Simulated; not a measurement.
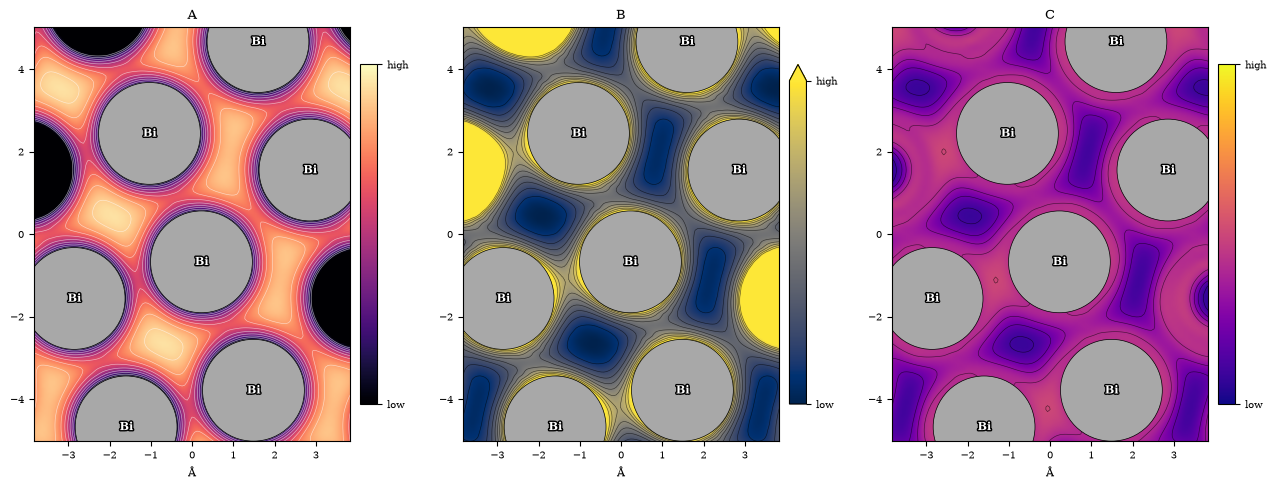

Bi: 3 fields on the (010) plane of the conventional cell, with unlabelled colour scales. Grey discs cover the atomic cores.

Space group C2/m; a cell that goes back to a database of computed crystals (as listed there, or changed since), not necessarily the ambient phase; not relaxed (largest force 0.4 eV/Å).

Level of theory: Kohn-Sham DFT of a periodic cell, r2SCANh, built-in PAW.

The panels show electron localisation function, electrostatic potential energy of an electron and valence pseudo-density in some order. Assign them.

Answer. Panel A: electrostatic potential energy of an electron (low next to the atoms, rising into the space between them). Panel B: valence pseudo-density. Panel C: electron localisation function. From the grid: Bi–Bi (3.21 Å): the density is about 0.24 e/Å³ at the midpoint; the ELF reaches about 0.50 near the midpoint. Bi–Bi (3.36 Å): ρ at the midpoint is about 0.17 e/Å³; the ELF is about 0.35 at the midpoint.

The r2SCANh single point behind this (2 atoms in its input) took 25 s (wall time) on one NVIDIA H100 GPU, with 2 threads of AMD EPYC 7R13 (Zen 3). The host was shared, and the program was a development build.
